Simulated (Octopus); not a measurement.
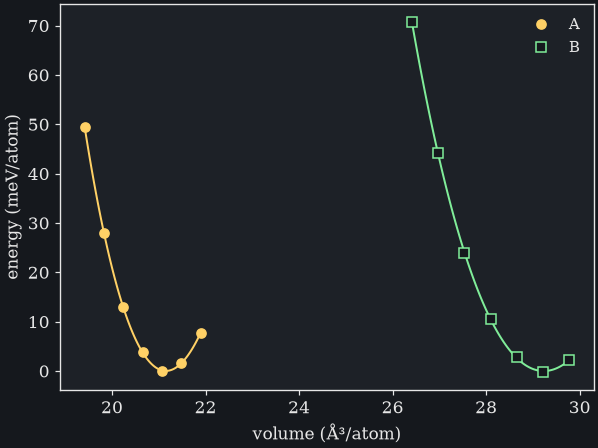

The figure compares two calculations of the energy against volume, each curve from its own zero. The first is for YTe, space group Fm-3m (No. 225).

The cell holds 2 atoms.

Calculation (Octopus 16.4): DFT on a real-space grid with pseudopotentials, no spin polarisation; energies at scaled volumes of the given cell, shape and fractions fixed, counted from the fit's minimum, third-order Birch-Murnaghan fit. Level: PBE.

```
         setting                 value
          k mesh                 8×8×8
     occupations           Fermi–Dirac
  smearing width               0.05 eV
      potentials        pseudodojo_pbe
program settings  grid points 32,32,32
```

In the second, Te is replaced by S on all its sites, which gives YS in the same structure.

> Which of A and B is the second calculation, and what did the change do?

A. The equilibrium volume falls from 29.23 to 21.15 Å³/atom (−28 %) and the bulk modulus rises from 71.6 to 99.2 GPa (+39 %).

V0 and the bulk modulus come from third-order Birch–Murnaghan fits.

Run times: 16 timed runs behind this (PBE equation of state; inputs of 2 atoms) took 2.9 to 36 min of wall time each (median 4.4 min), on one thread of Intel Xeon 6975P-C (Granite Rapids) or Intel Xeon Platinum 8488C (Sapphire Rapids). The hosts were shared with other jobs.
